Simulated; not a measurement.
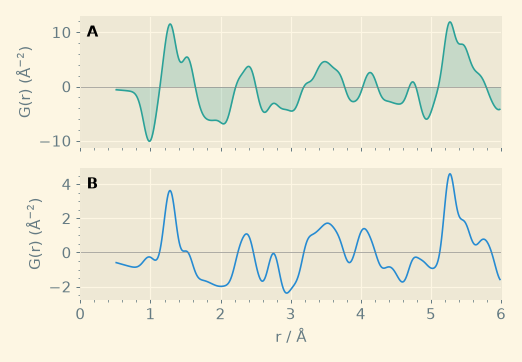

Two calculated pair distribution functions of the same structure of H7C6O8 (periodic cell with a defect put in), one with X-ray weights (atomic numbers) and one with neutron weights (tabulated coherent scattering lengths, natural isotope mix where the element has one), both with peak width σ = 0.08 Å. Basis of the simulation: a calculation's input that goes back to an entry of the Crystallography Open Database (an earlier step may have relaxed or displaced it).

```yaml
crystal:
  lattice:
    - [5.26585, 0.00000, 0.00000]
    - [0.47082, 5.43174, 0.00000]
    - [2.05040, 2.55841, 7.93366]
  atoms:
    - { symbol: H, position: [0.88460, 0.28950, 0.57230] }
    - { symbol: H, position: [0.11540, 0.71050, 0.42770] }
    - { symbol: H, position: [0.48120, 0.24210, 0.32530] }
    - { symbol: H, position: [0.56210, 0.51330, 0.18410] }
    - { symbol: H, position: [0.43790, 0.48670, 0.81590] }
    - { symbol: H, position: [0.80210, 0.04440, 0.97070] }
    - { symbol: H, position: [0.19790, 0.95560, 0.02930] }
    - { symbol: C, position: [0.78470, 0.41660, 0.36490] }
    - { symbol: C, position: [0.21530, 0.58340, 0.63510] }
    - { symbol: C, position: [0.63150, 0.35170, 0.25330] }
    - { symbol: C, position: [0.36850, 0.64830, 0.74670] }
    - { symbol: C, position: [0.80170, 0.21010, 0.13770] }
    - { symbol: C, position: [0.19830, 0.78990, 0.86230] }
    - { symbol: O, position: [0.91410, 0.61850, 0.31620] }
    - { symbol: O, position: [0.08590, 0.38150, 0.68380] }
    - { symbol: O, position: [0.77370, 0.24230, 0.51230] }
    - { symbol: O, position: [0.22630, 0.75770, 0.48770] }
    - { symbol: O, position: [0.04360, 0.18010, 0.12780] }
    - { symbol: O, position: [0.95640, 0.81990, 0.87220] }
    - { symbol: O, position: [0.67170, 0.12550, 0.05210] }
    - { symbol: O, position: [0.32830, 0.87450, 0.94790] }
```

Q: Which curve is the neutron PDF?

A: Curve A is the neutron PDF and B the X-ray PDF. The weight that changes most is that of H–O (first at 0.96 Å): 0.08 for X-rays, -0.67 for neutrons. The scattering length of H is negative, so pairs with the other elements point downwards in the neutron curve.

Q: Give the weight with which each partial g(r) enters the total (Faber–Ziman weights, summing to 1).

A:
```csv
pair,X-ray,neutron
H–H,0.00,0.19
H–C,0.04,-0.58
H–O,0.08,-0.67
C–C,0.11,0.44
C–O,0.40,1.02
O–O,0.36,0.60
```

Scattering lengths used: H -3.74 fm, C 6.65 fm, O 5.80 fm.

The PBE-D3(BJ) dynamics run behind this (21 atoms in its input) took 5 min of wall time on one thread of Arm Neoverse V2. The command was `dft run input.yaml --threads 1 --pin off --max-ram 3072MiB --backend cpu --events-out ev --progress --plain --runs-dir out`. The host was shared with other jobs. The program was a development build.
